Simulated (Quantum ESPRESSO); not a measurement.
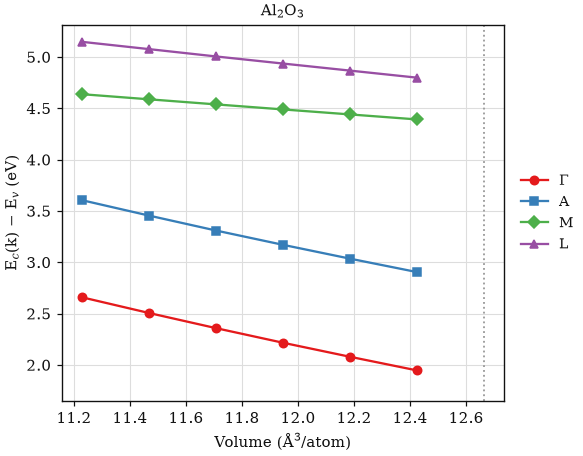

Lowest conduction level at each named k point, counted from the valence-band top at Γ. One run is left out (dotted line).

System: Al2O3, space group P-3m1 (No. 164), 5 atoms in the cell. The cell is scaled at fixed shape and fractional positions. At 11.95 Å³/atom, a = 3.017 Å, c = 7.575 Å (hexagonal axes). Method: PBEsol, GBRV 1.5 PBEsol, no spin polarisation, no spin-orbit coupling, 10×10×4 k mesh, 612 eV cutoff, Fermi-Dirac smearing of 0.05 eV (Quantum ESPRESSO).

```csv
volume,Γ (eV),A (eV),M (eV),L (eV),pressure (GPa)
11.23 Å³/atom,2.66,3.60,4.64,5.15,7.9
11.47 Å³/atom,2.51,3.45,4.59,5.08,3.8
11.71 Å³/atom,2.36,3.31,4.54,5.00,0.1
11.95 Å³/atom,2.22,3.17,4.49,4.94,−3.2
12.18 Å³/atom,2.08,3.04,4.44,4.87,−6.2
12.42 Å³/atom,1.95,2.90,4.39,4.80,−8.8
```

Q: Fill in the row for 12.66 Å³/atom.

A: Fits through the other points against the logarithm of the volume give 1.81 eV at Γ, 2.77 eV at A, 4.35 eV at M and 4.73 eV at L (straight lines). The run itself gives 1.82, 2.78, 4.34 and 4.73 eV, within 0.01 eV of the estimates.

Q: What are the deformation potentials dE/d ln V?

A: Straight lines against ln V have slopes of −7.0 eV at Γ, −6.9 eV at A, −2.5 eV at M and −3.5 eV at L.

LDA, GGA and most meta-GGA functionals understate gaps. The usual form of Al2O3 is corundum. The mesh misses K and H, where a smaller gap can lie.

Cost: 7 timed runs behind this (PBEsol single point; inputs of 5 atoms) took 17 to 19 s of wall time each (median 18 s), on 2 MPI ranks of Intel Xeon Platinum 8259CL (Skylake/Cascade Lake). Launch command: `OMP_NUM_THREADS=1 mpirun -n 2 pw.x -nk 2 -in pw.in > pw.out`. The hosts were shared, so the times are rough. The version of Quantum ESPRESSO was 7.5.
